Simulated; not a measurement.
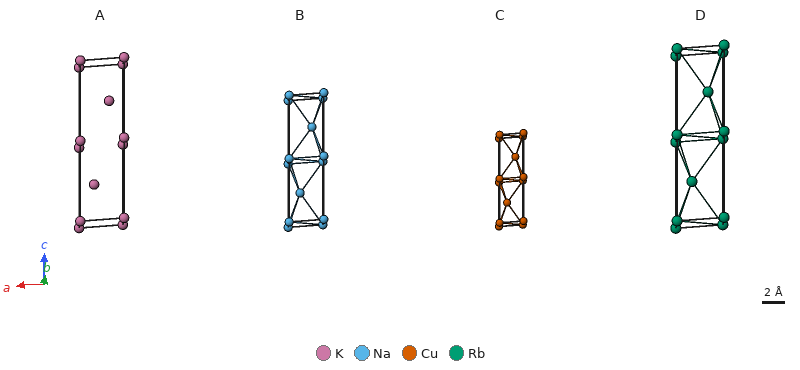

One structure type (space group P6_3/mmc for the parent) with different elements on its sites, each relaxed in cell and atoms to zero pressure (within 0.1 GPa). A ball-and-stick model of the cell of the calculation, seen from a free direction.

Level of theory: DFT PBE+D3(BJ), scalar-relativistic, plane waves, PAW. Settings: plane-wave cutoff 420 eV; occupations gaussian; smearing width 0.1 eV; no spin polarisation. The k-mesh is chosen for each cell (12×12×4, 18×18×6).

Question: Give the formulas, and rank the crystals by volume per atom, smallest first.

Answer: C = Cu (11.3 Å³), B = Na (34.1 Å³), A = K (69.2 Å³), D = Rb (85.7 Å³).

Question: Which have a band gap?

Answer: K: metallic; Na: metallic; Cu: metallic; Rb: metallic.

Time and hardware: 4 of the runs behind this (PBE+D3(BJ) cell relaxation; inputs of 4 atoms) took 9.4 to 54 s of wall time each, on one thread of Arm Neoverse V2 or Intel Xeon Platinum 8488C (Sapphire Rapids). The hosts were shared, and the program was a development build.
